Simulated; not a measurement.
# Run report: Li6HF6, geometry relaxation (part 1 of 3)

System: Li6HF6 (slab, 26 atoms in the cell).
Method: DFT PBE, scalar-relativistic, plane waves, PAW, no spin polarisation.

The structure derives from an entry of the Crystallography Open Database. The input holds or restrains some coordinates. It belongs to a series of runs on one base structure; here: 1 H2 a cell, flat, over a hollow F-Li site.

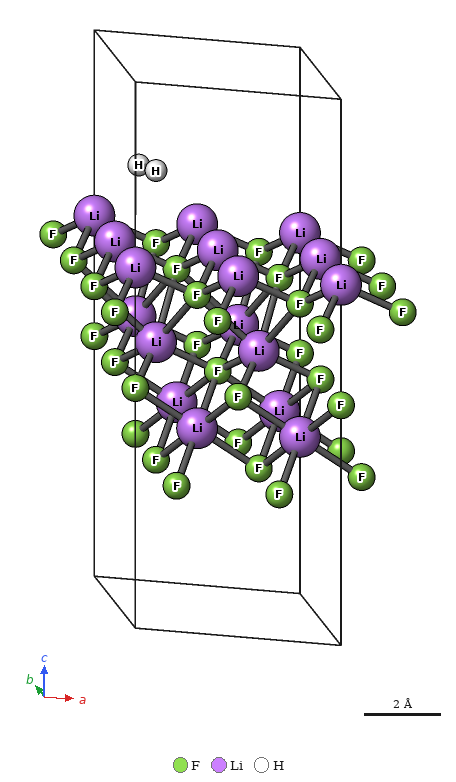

**Figure 1.** The input geometry (ball-and-stick view of the cell of the calculation, with the vacuum cut short, seen slightly off an axis; bonded neighbours outside the cell are drawn too). An atom can appear more than once, as a periodic image. Near neighbours in the periodic cell (some may lie outside the picture): F has 3 Li at 2.03 Å; Li has 6 F at 1.87 to 2.31 Å; F has 6 Li at 1.85 to 2.31 Å; Li has 3 F at 1.85 Å; H has 1 H at 0.75 Å.

Input file
```yaml
crystal:
  lattice:
    - [5.7517025424, 0.0, 0.0]
    - [-2.8758512712, 4.9811205167, 0.0]
    - [0.0, 0.0, 23.8703068255]
  atoms:
    - { symbol: F, position: [0.1666666667, 0.3333333333, 0.3351444143] }
    - { symbol: F, position: [0.1666666667, 0.8333333333, 0.3351444143] }
    - { symbol: F, position: [0.6666666667, 0.3333333333, 0.3351444143] }
    - { symbol: F, position: [0.6666666667, 0.8333333333, 0.3351444143] }
    - { symbol: Li, position: [0.3333333333, 0.1666666667, 0.3843294279] }
    - { symbol: Li, position: [0.3333333333, 0.6666666667, 0.3843294279] }
    - { symbol: Li, position: [0.8333333333, 0.1666666667, 0.3843294279] }
    - { symbol: Li, position: [0.8333333333, 0.6666666667, 0.3843294279] }
    - { symbol: F, position: [0.5, 0.5, 0.4335144415] }
    - { symbol: F, position: [0.5, 0.0, 0.4335144415] }
    - { symbol: F, position: [0.0, 0.5, 0.4335144415] }
    - { symbol: F, position: [0.0, 0.0, 0.4335144415] }
    - { symbol: Li, position: [0.6666666667, 0.3333333333, 0.4693984962] }
    - { symbol: Li, position: [0.6666666667, 0.8333333333, 0.4693984962] }
    - { symbol: Li, position: [0.1666666667, 0.3333333333, 0.4693984962] }
    - { symbol: Li, position: [0.1666666667, 0.8333333333, 0.4693984962] }
    - { symbol: F, position: [0.8333333333, 0.6666666667, 0.5364672423] }
    - { symbol: F, position: [0.8333333333, 0.1666666667, 0.5364672423] }
    - { symbol: F, position: [0.3333333333, 0.6666666667, 0.5364672423] }
    - { symbol: F, position: [0.3333333333, 0.1666666667, 0.5364672423] }
    - { symbol: Li, position: [0.0, 0.5, 0.5710983098] }
    - { symbol: Li, position: [0.0, 0.0, 0.5710983098] }
    - { symbol: Li, position: [0.5, 0.5, 0.5710983098] }
    - { symbol: Li, position: [0.5, 0.0, 0.5710983098] }
    - { symbol: H, position: [0.1666666667, 0.3333333333, 0.6653576763] }
    - { symbol: H, position: [0.099331718, 0.4162958605, 0.6653576763] }
basis:
  ecutwfc: 420
kpoints:
  mp_grid: { grid: [3, 3, 1] }
hamiltonian:
  xc: pbe
scf:
  occupations: { method: gaussian, width: 0.05 }
output:
  forces: true
  eigenvalues: true
  write_density: true
  write_potential: true
  elf: true
  volumetric_format: npy
relax:
  adjacent_minimum: "off"
  f_tol: 0.04
  max_steps: 100
  constraints: [{ sites: [0, 1, 2, 3, 4, 5, 6, 7, 8, 9, 10, 11] }]
efield:
  axis: 3
  dipole_correction: true
  ramp_width: 0.04
```

Run on 2 threads of Intel Xeon @ 2.90GHz (Ice Lake), 64 GiB of memory available, shared host.

Command:
```bash
dft run input.yaml --threads 2 --pin off --max-ram 5120MiB --backend cpu --events-out ev --progress --plain --runs-dir out
```

The program's output
```
Engine: dft, x86_64-unknown-linux-gnu
Pseudopotentials: kind: paw
Pseudopotential: F, paw, valence charge 7, recommended cutoff 420 eV (normal), F.paw
Pseudopotential: Li, paw, valence charge 3, recommended cutoff 420 eV (normal), Li.paw
Pseudopotential: H, paw, valence charge 1, recommended cutoff 420 eV (normal), H.paw
Functional definition: PBE
  parameter kappa = 0.804
  parameter beta = 0.06672455060314922
  exchange = pbe_x(kappa = kappa, mu = beta*pi^2/3)
  correlation = pbe_c(beta = beta)
Crystal: 26 atoms, lattice volume = 683.882 Å³
Basis set: ecut = 420 eV, 13411 PW (Γ), exchange–correlation on 80×80×320 points (8 copies of the dense FFT grid, shifted against one another)
Bands: 87, of which v1, the nominal top of the filled ones, is band 61 counted from 1 (60 counted from 0)
Symmetry: 1 space group operations
Space group: P1 (ITA 1), of the structure as read, at distance tolerance 8.8e-5 Å
k-points: 5 of 9 (time reversal used)
Non-local potential: F, projectors of the file, l = 0: 2, l = 1: 2, l = 2: 1
Non-local potential: Li, projectors of the file, l = 0: 3, l = 1: 2, l = 2: 1
Non-local potential: H, projectors of the file, l = 0: 2, l = 1: 1
PAW form: soft (Blöchl's): semilocal exchange-correlation on the pseudo side does not see the compensation charge
PAW one-centre angular grid: F, 110 points (default); XC on 64 Gauss nodes
PAW one-centre angular grid: Li, 110 points (default); XC on 64 Gauss nodes
PAW one-centre angular grid: H, 110 points (default); XC on 64 Gauss nodes
Initial density: superposition of atomic densities (neutral atoms: chi_scale 0, normalization atom), corrected by the library's trained network
Initial wavefunctions: pseudopotential atomic-orbital guess
Functional: x = pbe(κ = 0.804, μ = 0.2195149727645171), c = pbe(β = 0.06672455060314922)
SCF iter   1: F=—  HF=-12212.571380 eV  |F-HF|=—  |Δ(HF+E_count)|=         —  Δρ=1.78e-2  dr2=1.63e1  ethr=1.77e-3  p=1.507 e·Å  D=3.99e-1 V/Å  ΔV_dip=-9.52 eV  dr2_dipole=7.52e0  V_vac-E_F(+/−)=2.54/12.06 eV  ⟨swp⟩=9.4  Hψ=2556  notcnv=0  defer=70
efield: sawtooth ramp at fractional position 0.9803 (placed from the atoms, in the widest stretch of the axis that holds none; the zero of the levels goes with the place), width 0.0400; the density the first Hamiltonian is built on has a dipole p = 1.507 e·Å; the dipole correction subtracts the counter field D = 3.99e-1 V/Å, which shifts the + side's vacuum level by -9.52 eV against the − side's; the planar-averaged density in the ramp window peaks in size at 4.6e-6 e/Å³
preconditioner: auto → LDOS  [metal: Δε(μ)=0.018 eV  Ē_g=12.072 eV  σ=0.050 eV  W_gap=0.19  n_scr=92 (ndim 8)  ℏωp=12.9 eV  f_vac=0.605  D(μ)=20.27/eV (n_scr^D=136)  β→1.0]
SCF iter   2: F=—  HF=-12211.934728 eV  |F-HF|=—  |Δ(HF+E_count)|=   6.37e-1  Δρ=8.19e-3  dr2=2.64e0  ethr=1.77e-3  p=1.278 e·Å  D=3.38e-1 V/Å  ΔV_dip=-8.07 eV  dr2_dipole=1.09e0  V_vac-E_F(+/−)=2.89/10.97 eV  ⟨swp⟩=2.2  Hψ=548  notcnv=0  defer=100
SCF iter   3: F=—  HF=-12212.047815 eV  |F-HF|=—  |Δ(HF+E_count)|=   1.13e-1  Δρ=2.35e-3  dr2=5.22e-2  ethr=1.77e-3  p=1.250 e·Å  D=3.31e-1 V/Å  ΔV_dip=-7.90 eV  dr2_dipole=1.29e-2  V_vac-E_F(+/−)=3.20/11.09 eV  ⟨swp⟩=2.6  Hψ=374  notcnv=0  defer=100
SCF iter   4: F=—  HF=-12212.059924 eV  |F-HF|=—  |Δ(HF+E_count)|=   1.21e-2  Δρ=3.16e-3  dr2=4.34e-1  ethr=4.28e-5  p=1.237 e·Å  D=3.27e-1 V/Å  ΔV_dip=-7.81 eV  dr2_dipole=1.96e-1  V_vac-E_F(+/−)=3.23/11.04 eV  ⟨swp⟩=2.8  Hψ=739  notcnv=0  defer=94
SCF iter   5: F=—  HF=-12212.100101 eV  |F-HF|=—  |Δ(HF+E_count)|=   4.02e-2  Δρ=9.10e-3  dr2=4.12e0  ethr=4.28e-5  p=1.211 e·Å  D=3.20e-1 V/Å  ΔV_dip=-7.65 eV  dr2_dipole=1.76e0  V_vac-E_F(+/−)=3.35/11.00 eV  ⟨swp⟩=2.0  Hψ=380  notcnv=0  defer=94  recentre
SCF iter   6: F=—  HF=-12212.073780 eV  |F-HF|=—  |Δ(HF+E_count)|=   2.63e-2  Δρ=4.58e-3  dr2=1.04e0  ethr=4.28e-5  p=1.232 e·Å  D=3.26e-1 V/Å  ΔV_dip=-7.78 eV  dr2_dipole=4.57e-1  V_vac-E_F(+/−)=3.28/11.06 eV  ⟨swp⟩=2.0  Hψ=382  notcnv=0  defer=94
SCF iter   7: F=—  HF=-12212.065711 eV  |F-HF|=—  |Δ(HF+E_count)|=   8.07e-3  Δρ=4.79e-4  dr2=5.08e-3  ethr=4.28e-5  p=1.221 e·Å  D=3.23e-1 V/Å  ΔV_dip=-7.71 eV  dr2_dipole=1.44e-3  V_vac-E_F(+/−)=3.33/11.04 eV  ⟨swp⟩=2.0  Hψ=530  notcnv=0  defer=94
SCF iter   8: F=—  HF=-12212.065871 eV  |F-HF|=—  |Δ(HF+E_count)|=   1.60e-4  Δρ=6.75e-4  dr2=2.39e-2  ethr=4.16e-6  p=1.221 e·Å  D=3.23e-1 V/Å  ΔV_dip=-7.71 eV  dr2_dipole=1.11e-2  V_vac-E_F(+/−)=3.33/11.04 eV  ⟨swp⟩=2.0  Hψ=452  notcnv=0  defer=94
SCF iter   9: F=—  HF=-12212.065769 eV  |F-HF|=—  |Δ(HF+E_count)|=   1.02e-4  Δρ=4.45e-4  dr2=1.02e-2  ethr=4.16e-6  p=1.219 e·Å  D=3.22e-1 V/Å  ΔV_dip=-7.70 eV  dr2_dipole=4.74e-3  V_vac-E_F(+/−)=3.34/11.04 eV  ⟨swp⟩=2.0  Hψ=370  notcnv=0  defer=94
SCF iter  10: F=—  HF=-12212.065808 eV  |F-HF|=—  |Δ(HF+E_count)|=   3.91e-5  Δρ=1.74e-4  dr2=1.05e-3  ethr=4.16e-6  p=1.216 e·Å  D=3.22e-1 V/Å  ΔV_dip=-7.68 eV  dr2_dipole=3.81e-4  V_vac-E_F(+/−)=3.36/11.04 eV  ⟨swp⟩=1.8  Hψ=351  notcnv=0  defer=94
SCF iter  11: F=—  HF=-12212.065818 eV  |F-HF|=—  |Δ(HF+E_count)|=   9.84e-6  Δρ=9.70e-5  dr2=1.23e-4  ethr=8.58e-7  p=1.216 e·Å  D=3.22e-1 V/Å  ΔV_dip=-7.68 eV  dr2_dipole=5.24e-5  V_vac-E_F(+/−)=3.36/11.04 eV  ⟨swp⟩=1.4  Hψ=427  notcnv=0  defer=94
SCF iter  12: F=—  HF=-12212.065823 eV  |F-HF|=—  |Δ(HF+E_count)|=   5.27e-6  Δρ=4.59e-5  dr2=7.30e-5  ethr=1.01e-7  p=1.215 e·Å  D=3.22e-1 V/Å  ΔV_dip=-7.67 eV  dr2_dipole=3.08e-5  V_vac-E_F(+/−)=3.36/11.04 eV  ⟨swp⟩=2.0  Hψ=454  notcnv=0  defer=94
SCF iter  13: F=—  HF=-12212.065828 eV  |F-HF|=—  |Δ(HF+E_count)|=   4.34e-6  Δρ=4.59e-5  dr2=7.33e-5  ethr=5.98e-8  p=1.215 e·Å  D=3.21e-1 V/Å  ΔV_dip=-7.67 eV  dr2_dipole=2.99e-5  V_vac-E_F(+/−)=3.37/11.04 eV  ⟨swp⟩=2.0  Hψ=370  notcnv=0  defer=94
SCF iter  14: F=-12212.065791 eV  HF=-12212.065831 eV  |F-HF|=4.04e-5  |Δ(HF+E_count)|=   3.20e-6  Δρ=2.93e-5  dr2=3.27e-5  ethr=3.28e-8  p=1.215 e·Å  D=3.21e-1 V/Å  ΔV_dip=-7.67 eV  dr2_dipole=1.33e-5  V_vac-E_F(+/−)=3.37/11.04 eV  ⟨swp⟩=30.2  Hψ=4936  notcnv=0
SCF 1 converged in 14 iterations: F = -12212.065791 eV  dr2 = 3.27e-5
  greatest PAW one-centre occupation: 1.000 electrons in one spin orbital (limit 2), on the Li atom at site 22 (counted from 0), in its partial waves of l = 0
relax step   1: F+E_penalty+E_count = -12212.06579064 eV  Δ(F+E_penalty+E_count) = +0.000e0 eV  max|allowed force component| = 2.918e-1 eV/Å  Δτ_max = 0.0000 Å  (14 SCF iters, dr2 threshold 4.00e-5 eV, accepted)
Initial density: handed on by an earlier stage of this run
Initial wavefunctions: those handed on with the density
iter 1 solved again at ethr=1.44e-4 eV; its pass at ethr=3.10e-3 eV (dr2=1.76e-1 eV) is discarded
SCF iter   1: F=—  HF=-12212.145368 eV  |F-HF|=—  |Δ(HF+E_count)|=         —  Δρ=6.58e-3  dr2=1.76e-1  ethr=1.44e-4  p=1.215 e·Å  D=3.21e-1 V/Å  ΔV_dip=-7.67 eV  dr2_dipole=1.45e-2  V_vac-E_F(+/−)=3.37/11.04 eV  ⟨swp⟩=2.0  Hψ=1648  notcnv=0  defer=95
efield: sawtooth ramp at fractional position 0.9803 (handed on by an earlier solve), width 0.0400; the density the first Hamiltonian is built on has a dipole p = 1.215 e·Å; the dipole correction subtracts the counter field D = 3.21e-1 V/Å, which shifts the + side's vacuum level by -7.67 eV against the − side's; the planar-averaged density in the ramp window peaks in size at 1.6e-6 e/Å³
preconditioner: auto → LDOS  [metal: Δε(μ)=0.012 eV  Ē_g=12.385 eV  σ=0.050 eV  W_gap=0.14  n_scr=92 (ndim 8)  ℏωp=12.9 eV  f_vac=0.599  D(μ)=23.74/eV (n_scr^D=174)  β→1.0]
SCF iter   2: F=—  HF=-12212.108201 eV  |F-HF|=—  |Δ(HF+E_count)|=   3.72e-2  Δρ=3.00e-3  dr2=4.14e-1  ethr=1.44e-4  p=1.219 e·Å  D=3.23e-1 V/Å  ΔV_dip=-7.70 eV  dr2_dipole=1.84e-1  V_vac-E_F(+/−)=3.35/11.05 eV  ⟨swp⟩=2.4  Hψ=549  notcnv=0  defer=95  recentre
SCF iter   3: F=—  HF=-12212.108087 eV  |F-HF|=—  |Δ(HF+E_count)|=   1.15e-4  Δρ=2.30e-3  dr2=2.41e-1  ethr=1.44e-4  p=1.217 e·Å  D=3.22e-1 V/Å  ΔV_dip=-7.69 eV  dr2_dipole=1.07e-1  V_vac-E_F(+/−)=3.36/11.05 eV  ⟨swp⟩=2.0  Hψ=357  notcnv=0  defer=95
SCF iter   4: F=—  HF=-12212.113212 eV  |F-HF|=—  |Δ(HF+E_count)|=   5.13e-3  Δρ=1.79e-4  dr2=7.33e-4  ethr=1.44e-4  p=1.214 e·Å  D=3.21e-1 V/Å  ΔV_dip=-7.67 eV  dr2_dipole=4.74e-5  V_vac-E_F(+/−)=3.37/11.03 eV  ⟨swp⟩=2.0  Hψ=371  notcnv=0  defer=95
SCF iter   5: F=—  HF=-12212.113735 eV  |F-HF|=—  |Δ(HF+E_count)|=   5.23e-4  Δρ=1.54e-4  dr2=6.73e-4  ethr=6.01e-7  p=1.214 e·Å  D=3.21e-1 V/Å  ΔV_dip=-7.67 eV  dr2_dipole=2.71e-5  V_vac-E_F(+/−)=3.37/11.04 eV  ⟨swp⟩=2.8  Hψ=685  notcnv=0  defer=95
SCF iter   6: F=—  HF=-12212.113747 eV  |F-HF|=—  |Δ(HF+E_count)|=   1.16e-5  Δρ=3.00e-4  dr2=3.11e-3  ethr=5.51e-7  p=1.212 e·Å  D=3.21e-1 V/Å  ΔV_dip=-7.66 eV  dr2_dipole=9.76e-4  V_vac-E_F(+/−)=3.38/11.03 eV  ⟨swp⟩=2.0  Hψ=547  notcnv=0  defer=95  recentre
SCF iter   7: F=—  HF=-12212.113863 eV  |F-HF|=—  |Δ(HF+E_count)|=   1.16e-4  Δρ=1.67e-4  dr2=2.92e-4  ethr=5.51e-7  p=1.212 e·Å  D=3.21e-1 V/Å  ΔV_dip=-7.66 eV  dr2_dipole=1.65e-5  V_vac-E_F(+/−)=3.38/11.04 eV  ⟨swp⟩=2.0  Hψ=586  notcnv=0  defer=95
SCF iter   8: F=—  HF=-12212.113853 eV  |F-HF|=—  |Δ(HF+E_count)|=   1.01e-5  Δρ=4.95e-5  dr2=3.12e-5  ethr=2.39e-7  p=1.211 e·Å  D=3.20e-1 V/Å  ΔV_dip=-7.65 eV  dr2_dipole=3.37e-6  V_vac-E_F(+/−)=3.39/11.04 eV  ⟨swp⟩=2.0  Hψ=569  notcnv=0  defer=95
SCF iter   9: F=—  HF=-12212.113873 eV  |F-HF|=—  |Δ(HF+E_count)|=   1.97e-5  Δρ=3.95e-5  dr2=5.79e-5  ethr=2.55e-8  p=1.210 e·Å  D=3.20e-1 V/Å  ΔV_dip=-7.64 eV  dr2_dipole=1.46e-5  V_vac-E_F(+/−)=3.40/11.04 eV  ⟨swp⟩=2.6  Hψ=573  notcnv=0  defer=95
SCF iter  10: F=-12212.113882 eV  HF=-12212.113879 eV  |F-HF|=3.28e-6  |Δ(HF+E_count)|=   5.69e-6  Δρ=2.25e-5  dr2=3.42e-6  ethr=4.36e-9  p=1.209 e·Å  D=3.20e-1 V/Å  ΔV_dip=-7.64 eV  dr2_dipole=9.61e-8  V_vac-E_F(+/−)=3.40/11.04 eV  ⟨swp⟩=27.0  Hψ=4372  notcnv=0
SCF 2 converged in 10 iterations: F = -12212.113882 eV  dr2 = 3.42e-6
relax step   2: F+E_penalty+E_count = -12212.11388180 eV  Δ(F+E_penalty+E_count) = -4.809e-2 eV  max|allowed force component| = 1.147e-1 eV/Å  Δτ_max = 0.1907 Å  (10 SCF iters, dr2 threshold 5.32e-6 eV, accepted)
[... from here on the SCF iterations and repeated set-up lines of each step are left out, up to the last step ...]
SCF 3 converged in 18 iterations: F = -12212.152581 eV  dr2 = 4.66e-8
relax step   3: F+E_penalty+E_count = -12212.15258077 eV  Δ(F+E_penalty+E_count) = -3.870e-2 eV  max|allowed force component| = 1.452e-1 eV/Å  Δτ_max = 0.1968 Å  (18 SCF iters, accepted)
SCF 4 converged in 11 iterations: F = -12212.185350 eV  dr2 = 1.79e-6
relax step   4: F+E_penalty+E_count = -12212.18535035 eV  Δ(F+E_penalty+E_count) = -3.277e-2 eV  max|allowed force component| = 8.040e-2 eV/Å  Δτ_max = 0.1969 Å  (11 SCF iters, dr2 threshold 3.26e-6 eV, accepted)
SCF 5 converged in 11 iterations: F = -12212.214181 eV  dr2 = 7.51e-7
relax step   5: F+E_penalty+E_count = -12212.21418101 eV  Δ(F+E_penalty+E_count) = -2.883e-2 eV  max|allowed force component| = 7.520e-2 eV/Å  Δτ_max = 0.1960 Å  (11 SCF iters, dr2 threshold 1.98e-6 eV, accepted)
SCF 6 converged in 11 iterations: F = -12212.241525 eV  dr2 = 3.38e-7
relax step   6: F+E_penalty+E_count = -12212.24152456 eV  Δ(F+E_penalty+E_count) = -2.734e-2 eV  max|allowed force component| = 7.158e-2 eV/Å  Δτ_max = 0.1956 Å  (11 SCF iters, dr2 threshold 1.73e-6 eV, accepted)
SCF 7 converged in 11 iterations: F = -12212.266030 eV  dr2 = 6.31e-7
relax step   7: F+E_penalty+E_count = -12212.26602959 eV  Δ(F+E_penalty+E_count) = -2.451e-2 eV  max|allowed force component| = 6.226e-2 eV/Å  Δτ_max = 0.1952 Å  (11 SCF iters, dr2 threshold 4.48e-6 eV, accepted)
SCF 8 converged in 11 iterations: F = -12212.285518 eV  dr2 = 5.49e-7
relax step   8: F+E_penalty+E_count = -12212.28551837 eV  Δ(F+E_penalty+E_count) = -1.949e-2 eV  max|allowed force component| = 4.888e-2 eV/Å  Δτ_max = 0.1948 Å  (11 SCF iters, dr2 threshold 2.93e-6 eV, accepted)
SCF 9 converged in 15 iterations: F = -12212.299346 eV  dr2 = 3.34e-8
relax step   9: F+E_penalty+E_count = -12212.29934604 eV  Δ(F+E_penalty+E_count) = -1.383e-2 eV  max|allowed force component| = 3.764e-2 eV/Å  Δτ_max = 0.1946 Å  (15 SCF iters, accepted)
SCF 10 converged in 16 iterations: F = -12212.308709 eV  dr2 = 3.37e-8
relax step  10: F+E_penalty+E_count = -12212.30870903 eV  Δ(F+E_penalty+E_count) = -9.363e-3 eV  max|allowed force component| = 5.997e-2 eV/Å  Δτ_max = 0.1969 Å  (16 SCF iters, accepted)
SCF 11 converged in 9 iterations: F = -12212.316504 eV  dr2 = 1.97e-6
relax step  11: F+E_penalty+E_count = -12212.31650425 eV  Δ(F+E_penalty+E_count) = -7.795e-3 eV  max|allowed force component| = 6.705e-2 eV/Å  Δτ_max = 0.1944 Å  (9 SCF iters, dr2 threshold 2.13e-6 eV, accepted)
SCF 12 converged in 8 iterations: F = -12212.321133 eV  dr2 = 2.06e-6
relax step  12: F+E_penalty+E_count = -12212.32113299 eV  Δ(F+E_penalty+E_count) = -4.629e-3 eV  max|allowed force component| = 1.468e-1 eV/Å  Δτ_max = 0.1947 Å  (8 SCF iters, dr2 threshold 4.50e-6 eV, accepted)
SCF 13 converged in 7 iterations: F = -12212.323856 eV  dr2 = 8.40e-6
```

The PBE relaxation behind this (26 atoms in its input) took 7 min of wall time on 2 threads of Intel Xeon Platinum 8375C (Ice Lake). The machine was shared, and the program was a development build.
